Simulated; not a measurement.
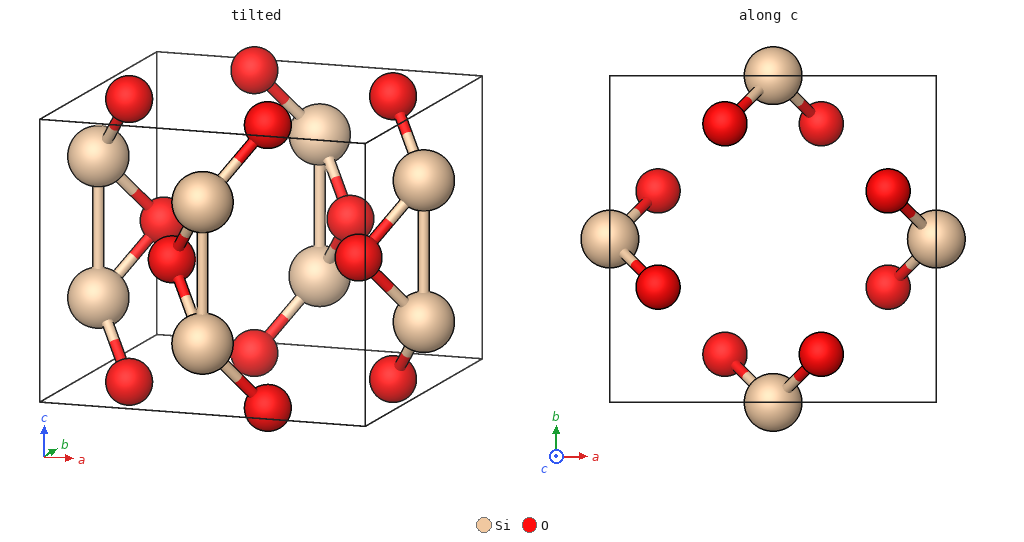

Crystal structure, ball-and-stick style, seen slightly off an axis and along the c axis. Thin lines show the drawn cell (a repeat of the simulation cell), with boundary atoms drawn in all their periodic places.

SiO2, a = 5.612 Å, b = 5.618 Å, c = 4.690 Å, α = 90.00°, β = 90.00°, γ = 90.00°. Within 0.01 Å the space group is I4/mcm (No. 140), body-centred tetragonal. The structure was taken from a structure as deposited in the Crystallography Open Database. Earlier steps of the study may have refined or changed the cell and positions. The program was used for an electronic-structure calculation on it.

This one geometry was computed with an electronic-structure code (DFT, plane waves, PAW) at six levels of theory: PBE0, dielectric-dependent PBE0 (fraction 1/eps_inf of PBE), Hartree-Fock, LDA, HSE06 and r2SCAN.

**Which level gives the highest pressure at this volume, and what does that say about its equilibrium volume?**

Highest: PBE0 (0.5 GPa), HSE06 (0.6 GPa) and r2SCAN (0.8 GPa), which points to the largest equilibrium volume. Lowest, with the smallest volume: Hartree-Fock (-5.6 GPa). Levels within 0.5 GPa of each other can't be told apart.

**How does the band gap change with the level of theory?**

LDA: a gap of 4.80 eV, indirect; r2SCAN: a gap of 5.71 eV, indirect; HSE06: a gap of 6.83 eV, indirect; PBE0: a gap of 7.59 eV, indirect; dielectric-dependent PBE0 (fraction 1/eps_inf of PBE): a gap of 9.03 eV, indirect; Hartree-Fock: a gap of 15.79 eV, indirect.

**Collect the results in a table.**

| level | cutoff (eV) | k-mesh of the run's cell | gap (eV) | pressure (GPa) |
| --- | --- | --- | --- | --- |
| PBE0 | 420 | 4×4×4 | 7.59 | 0.5 |
| dielectric-dependent PBE0 (fraction 1/eps_inf of PBE) | 420 | 4×4×4 | 9.03 | -2.6 |
| Hartree-Fock | 420 | 4×4×4 | 15.79 | -5.6 |
| LDA | 420 | 8×8×8 | 4.80 | -1.4 |
| HSE06 | 420 | 4×4×4 | 6.83 | 0.6 |
| r2SCAN | 500 | 8×8×8 | 5.71 | 0.8 |

Gaps are taken on the k-mesh, the band path or extra points of each run.

Wall-clock times with 6 atoms in the input, where recorded: LDA single point, 5.3 s; r2SCAN single point, 12 s. They ran on 2 threads (processor not recorded). Launch command: `dft run input.yaml --threads 2 --pin off --max-ram 29491MiB --backend cpu --events-out ev --progress --plain --runs-dir out`. This isn't a like-for-like benchmark. The program was a development build.
